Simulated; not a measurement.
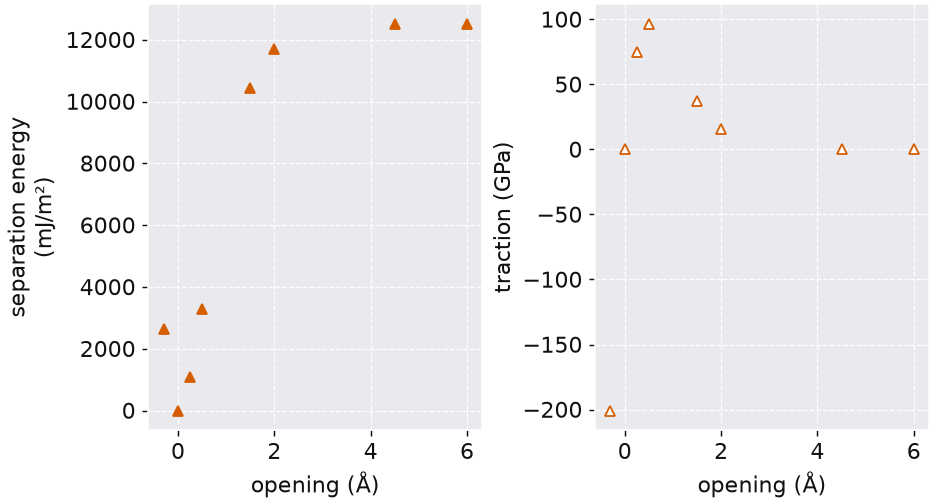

Plotted: separation energy and traction against opening for WC, space group P-6m2 (No. 187).

Starting cell:
```yaml
crystal:
  lattice:
    - [-2.89841, 0.00000, 0.00000]
    - [-1.44921, -2.51010, 0.00000]
    - [0.00000, 0.00000, 8.48284]
  atoms:
    - { symbol: W, position: [0.00000, 0.00000, 0.91665] }
    - { symbol: W, position: [0.00000, 0.00000, 0.24998] }
    - { symbol: W, position: [0.00000, 0.00000, 0.58332] }
    - { symbol: C, position: [0.66667, 0.66667, 0.08332] }
    - { symbol: C, position: [0.66667, 0.66667, 0.41665] }
    - { symbol: C, position: [0.66667, 0.66667, 0.74998] }
```

Method: rigid opening of a crystal across a plane by lengthening cell vector c along the normal, one cut a cell, unrelaxed, by plane-wave density functional theory with PAW datasets, free energies less that of the undisturbed cell; scalar-relativistic. Level: PBEsol, no spin polarisation.

- wave cutoff: 420 eV
- k mesh: 23×23×7
- occupations: Gaussian
- smearing width: 0.15 eV
- k shift: (0, 0, 0) (mesh steps)
- start: relaxed
- height of the cut: 0 (fraction of cell vector c)

The points at opening −0.15 Å, 0.75 Å, 1.00 Å and 3.00 Å are left out of the plot. What values does the calculation give there?

| opening (Å) | separation energy (mJ/m²) | traction (GPa) |
| --- | --- | --- |
| −0.15 | 575.3 | −82 |
| 0.75 | 5675.4 | 90 |
| 1.00 | 7729.9 | 73 |
| 3.00 | 12403.3 | 2 |

Run times: 12 of the runs behind this (PBEsol single point; inputs of 6 atoms) needed 16 to 55 s of wall time each (median 23 s), on 2 threads of Intel Xeon Platinum 8488C (Sapphire Rapids). Launch command: `dft run input.yaml --threads 2 --pin off --max-ram 5120MiB --backend cpu --events-out ev --progress --plain --runs-dir out`. The hosts were shared, so the times are rough. The program was a development build.
